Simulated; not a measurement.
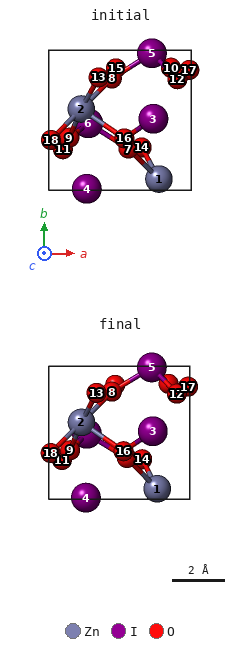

The structure of crystalline ZnI2O6 (built on the database structure type) before (top) and after (bottom) a relaxation, at one scale.

A ball-and-stick model of the cell of the calculation, seen along the c axis.

All numbers below come from DFT, r2SCAN, plane waves, PAW. Settings: plane-wave cutoff 500 eV; k-point mesh 4 × 4 × 4; occupations fermi dirac; smearing width 0.02 eV; no spin polarisation; cell and atoms relaxed; force threshold 0.005 eV/Å.

Summarise the run.

The largest moves relative to the cell, 0.097 Å, are those of O7 and O8. O7 goes roughly along [−1 2 −1]. By element the largest moves are O 0.097 Å, I 0.088 Å, Zn 0.024 Å. The drawn cell changes as follows: a 5.557 → 5.494 Å (−1.1 %), b 5.457 → 5.173 Å (−5.2 %), c 9.404 → 9.419 Å (+0.2 %); the volume changes by −6.1 %. Some distances before and after: Zn1–O7 2.201 → 2.153 Å, Zn1–O11 2.158 → 2.110 Å, Zn1–O14 2.114 → 2.081 Å, Zn1–O15 2.097 → 2.064 Å. Among the angles between lasting bonds that change: Zn2–O8–I5 137.1° → 140.6°, Zn2–O13–I4 147.0° → 150.4°, O13–Zn2–O18 93.4° → 90.8°. The space group stays P2_1 (No. 4). Over 9 accepted moves (10 points after the start) the energy falls by 12.2 meV per atom. Largest force component: 0.91 eV/Å at the start, 0.0014 eV/Å at the end. The pressure goes from −4.89 to 0.01 GPa. The SCF was repeated once at an unchanged geometry on a basis and grid sized afresh for the cell, which shifted the energy by 0.5 meV per atom at most.

Time and hardware: the r2SCAN relaxation behind this (18 atoms in its input) needed 66 s of wall time on one NVIDIA H100 GPU, with 2 threads of AMD EPYC 7R13 (Zen 3). The host was shared with other jobs. The program was a development build.
